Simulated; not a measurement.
# Cu2O: single-point calculation

- system: Cu2O (6 atoms in the cell)
- method: DFT, PBEsol, plane waves, PAW

The structure derives from an entry of the Crystallography Open Database. The run did not end well. Figures and captions count atoms from 1; the log counts them from 0 in places.

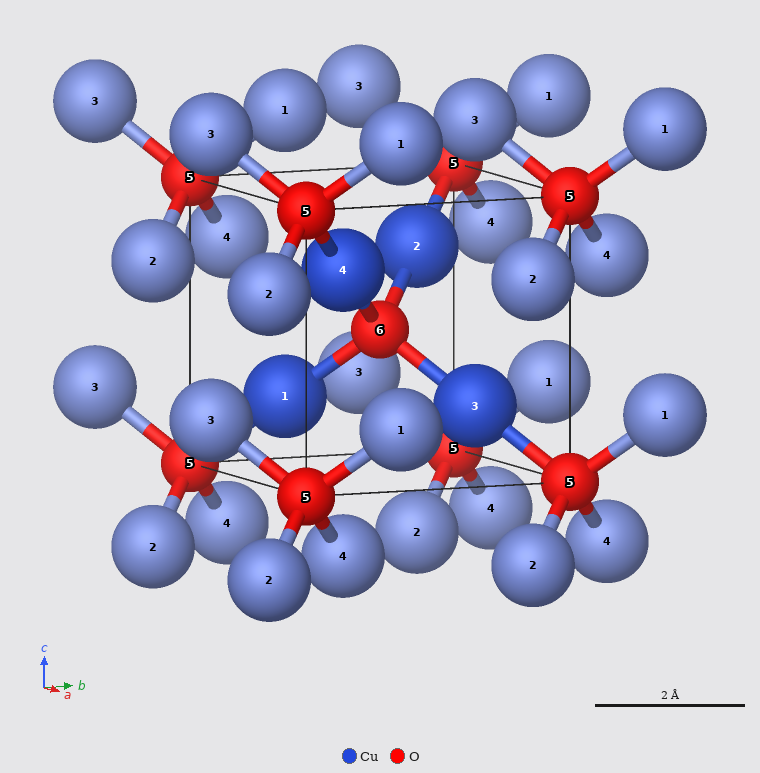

*The input geometry (ball-and-stick view of the cell of the calculation, seen slightly off an axis; neighbours outside the cell are drawn fainter; atoms are numbered from 1 in the order of the input). An atom can appear more than once, as a periodic image.*

### What the run reported

| quantity | value |
| --- | --- |
| outcome | stopped at the time limit |
| space group (tolerance 0.01 Å) | Pn-3m (224) |
| hardware | 2 threads of Arm Neoverse V1, 24 GiB of memory available, shared host |
| wall time | 48 s (CPU time 96 s) |
| peak memory | 0.82 GiB |

### Diagnosis

Settings chosen away from the usual ones: scf.initial_density.chi_scale set to 0.0; magnetization set to {"spin_polarized": true}. The run was cut off by its time limit, so the output is incomplete.

### Input file
```yaml
crystal:
  lattice:
    - [3.884564577, 0.0, 0.0]
    - [0.0, 3.884564577, 0.0]
    - [0.0, 0.0, 3.884564577]
  atoms:
    - { symbol: Cu, position: [0.25, 0.25, 0.25], spin: -0.5 }
    - { symbol: Cu, position: [0.25, 0.75, 0.75], spin: 2.0 }
    - { symbol: Cu, position: [0.75, 0.75, 0.25], spin: -0.5 }
    - { symbol: Cu, position: [0.75, 0.25, 0.75], spin: 1.0 }
    - { symbol: O, position: [0.0, 0.0, 0.0], spin: 1.0 }
    - { symbol: O, position: [0.5, 0.5, 0.5], spin: -0.5 }
basis:
  ecutwfc: 420
kpoints:
  mp_grid: { grid: [8, 8, 8] }
hamiltonian:
  xc: pbesol
scf:
  occupations: { method: gaussian, width: 0.05 }
  initial_density: { chi_scale: 0.0 }
output:
  forces: true
  eigenvalues: true
  stress: true
magnetization:
  spin_polarized: true
```

Run as:
```bash
dft run input.yaml --threads 2 --pin off --max-ram 5120MiB --backend cpu --events-out ev --progress --plain --runs-dir out
```

### What the program printed
```
Engine: dft, aarch64-unknown-linux-gnu
Pseudopotentials: kind: paw
Pseudopotential: Cu, paw, valence charge 19, recommended cutoff 420 eV (normal), Cu.paw
Pseudopotential: O, paw, valence charge 6, recommended cutoff 420 eV (normal), O.paw
Functional definition: PBEsol
  exchange = pbesol_x
  correlation = pbesol_c
Crystal: 6 atoms, lattice volume = 58.617 Å³
Basis set: ecut = 420 eV, 1189 PW (Γ), exchange–correlation on 54×54×54 points (8 copies of the dense FFT grid, shifted against one another)
Bands: 57, of which v1, the nominal top of the filled ones, is band 44 counted from 1 (43 counted from 0)
Symmetry: 2 space group operations
Space group: Cm (ITA 8), of the structure as read, at distance tolerance 3.9e-5 Å
Magnetic group: BNS 8.32 (UNI 39), of the structure as read, at distance tolerance 3.9e-5 Å
k-points: 150 of 512 (time reversal used)
Non-local potential: Cu, projectors of the file, l = 0: 3, l = 1: 2, l = 2: 3, l = 3: 1
Non-local potential: O, projectors of the file, l = 0: 2, l = 1: 2, l = 2: 1
PAW form: soft (Blöchl's): semilocal exchange-correlation on the pseudo side does not see the compensation charge
PAW frozen core: Cu, regenerated for the run's functional, and the local potential with it (the file was generated under x = pbe(κ = 0.804, μ = 0.2195149727645171), c = pbe(β = 0.06672455060314922))
PAW frozen core: O, regenerated for the run's functional, and the local potential with it (the file was generated under x = pbe(κ = 0.804, μ = 0.2195149727645171), c = pbe(β = 0.06672455060314922))
PAW one-centre angular grid: Cu, 590 points (default); XC on 64 Gauss nodes
PAW one-centre angular grid: O, 110 points (default); XC on 64 Gauss nodes
Initial density: superposition of atomic densities (chi_scale 0, normalization cell)
Starting moments: Σ|m| = 5.5 μB on 6 of 6 sites
Initial wavefunctions: pseudopotential atomic-orbital guess
Functional: x = pbesol(κ = 0.804, μ = 0.12345679012345678), c = pbesol(β = 0.046)
SCF iter   1: F=—  HF=-27477.420335 eV  |F-HF|=—  |Δ(HF+E_count)|=         —  Δρ=2.28e-1 (↑2.28e-1 ↓1.61e-1)  dr2=3.74e1  dr2_m=8.17e0  M=0.079 μB ∫|m|=1.162 μB  β_m=0.30  ethr=3.10e-3  ⟨swp⟩=5.5  Hψ=56920  notcnv=0  defer=49
preconditioner: auto → Kerker (q_TF=auto, 2.919 Å⁻¹)  [metal: Δε(μ)=0.019 eV  Ē_g=14.117 eV  σ=0.050 eV  W_gap=0.20  n_scr=26 (ndim 8)  ℏωp=36.3 eV  f_vac=0.000  D(μ)=0.94/eV (n_scr^D=6)]
spin=Collinear: Kerker preconditioning applied to the charge; magnetization (m = ρ↑ − ρ↓) channel mixes plain (no charge-response kernel on spin).
SCF iter   2: F=—  HF=-27472.381233 eV  |F-HF|=—  |Δ(HF+E_count)|=    5.04e0  Δρ=1.09e-1 (↑1.09e-1 ↓1.07e-1)  dr2=3.04e0  dr2_m=5.54e0  M=0.008 μB ∫|m|=0.726 μB  β_m=0.30  ethr=3.10e-3  ⟨swp⟩=3.1  Hψ=37073  notcnv=0  defer=1818
preconditioner: auto → Resta (q_TF=auto, 2.919 Å⁻¹)  ε∞=7.1  [insulator: Δε(μ)=0.072 eV  Ē_g=14.644 eV  σ=0.050 eV  W_gap=0.58  n_scr=26 (ndim 8)  ℏωp=36.3 eV  f_vac=0.000  D(μ)=0.09/eV (n_scr^D=0)  ε∞_Penn≈7.1]
spin=Collinear: Resta preconditioning applied to the charge; magnetization (m = ρ↑ − ρ↓) channel mixes plain (no charge-response kernel on spin).
SCF iter   3: F=—  HF=-27471.582642 eV  |F-HF|=—  |Δ(HF+E_count)|=   7.99e-1  Δρ=8.78e-2 (↑8.78e-2 ↓7.24e-2)  dr2=1.51e0  dr2_m=3.06e0  M=0.008 μB ∫|m|=0.574 μB  β_m=0.30  ethr=3.10e-3  ⟨swp⟩=2.9  Hψ=29234  notcnv=0  defer=1786
SCF iter   4: F=—  HF=-27471.299338 eV  |F-HF|=—  |Δ(HF+E_count)|=   2.83e-1  Δρ=6.08e-2 (↑6.08e-2 ↓5.67e-2)  dr2=2.42e-1  dr2_m=1.75e0  M=0.008 μB ∫|m|=0.433 μB  β_m=0.30  ethr=1.72e-3  ⟨swp⟩=2.0  Hψ=24451  notcnv=0  defer=1778
SCF iter   5: F=—  HF=-27471.359104 eV  |F-HF|=—  |Δ(HF+E_count)|=   5.98e-2  Δρ=4.46e-2 (↑4.29e-2 ↓4.46e-2)  dr2=7.35e-2  dr2_m=9.95e-1  M=0.004 μB ∫|m|=0.330 μB  β_m=0.30  ethr=2.75e-4  ⟨swp⟩=2.5  Hψ=30058  notcnv=0  defer=1772
SCF iter   6: F=—  HF=-27471.442528 eV  |F-HF|=—  |Δ(HF+E_count)|=   8.34e-2  Δρ=3.58e-2 (↑3.01e-2 ↓3.58e-2)  dr2=7.16e-2  dr2_m=5.58e-1  M=0.002 μB ∫|m|=0.256 μB  β_m=0.30  ethr=8.35e-5  ⟨swp⟩=2.5  Hψ=23643  notcnv=0  defer=1772
Mixer restart at iter 6: flushing history
spin-set hold released at iteration 6 (site moments contracting): the magnetisation degrees of freedom join the quasi-Newton model from the next iteration; the mixer history was flushed
SCF iter   7: F=—  HF=-27471.479111 eV  |F-HF|=—  |Δ(HF+E_count)|=   3.66e-2  Δρ=2.58e-2 (↑2.30e-2 ↓2.58e-2)  dr2=2.41e-2  dr2_m=3.11e-1  M=0.002 μB ∫|m|=0.202 μB  β_m=0.65  ethr=8.13e-5  ⟨swp⟩=2.0  Hψ=17229  notcnv=0  defer=1772
SCF iter   8: F=—  HF=-27471.541348 eV  |F-HF|=—  |Δ(HF+E_count)|=   6.22e-2  Δρ=7.87e-3 (↑6.65e-3 ↓7.87e-3)  dr2=6.66e-2  dr2_m=1.35e-3  M=-0.000 μB ∫|m|=0.029 μB  β_m=0.48  ethr=2.74e-5  ⟨swp⟩=2.0  Hψ=30360  notcnv=0  defer=1772
SCF iter   9: F=—  HF=-27471.519153 eV  |F-HF|=—  |Δ(HF+E_count)|=   2.22e-2  Δρ=1.23e-3 (↑1.23e-3 ↓1.07e-3)  dr2=6.37e-4  dr2_m=2.91e-4  M=-0.001 μB ∫|m|=0.020 μB  β_m=0.74  ethr=2.74e-5  ⟨swp⟩=2.0  Hψ=33943  notcnv=0  defer=1772
```

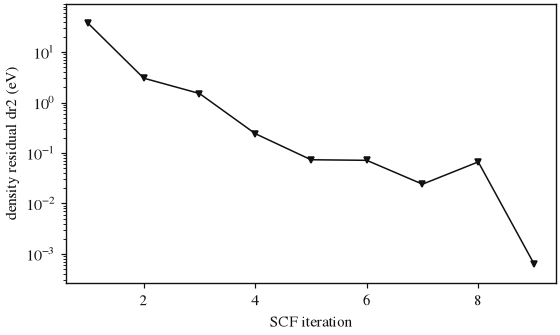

*Convergence of the self-consistent field: density residual dr2 against the SCF iteration.*

The run ended after 9 iterations.

```
Error: SIGTERM received: cancelled by the caller after 9 completed SCF iterations
```
